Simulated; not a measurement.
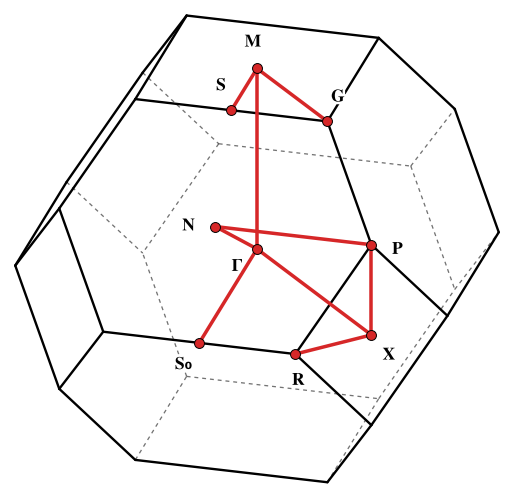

For SrC2, the geometry relaxed at fixed volume with DFT PBE, scalar-relativistic, plane waves, PAW: the figure shows the first Brillouin zone with its special points and a band path. Geometry calculated from the standardised cell; symmetry tolerance 0.002 Å.

Labels and path follow the convention of Hinuma et al. (2017), as computed by seekpath.

Which Bravais lattice has this zone?

Answer. A body-centred tetragonal lattice (tI; extended symbol tI2). The zone is a truncated octahedron in its combinatorial type: 14 faces (6 with 4 edges, 8 with 6 edges), 36 edges, 24 vertices.

In which order does the conventional band path visit the special points?

Answer. Γ–X–P–N–Γ–M–S | S₀–Γ | X–R | G–M

Cost: the PBE fixed-volume relaxation behind this (3 atoms in its input) needed 23 s (wall time) on one thread of Intel Xeon Platinum 8488C (Sapphire Rapids). The host was shared with other jobs. The program was a development build.
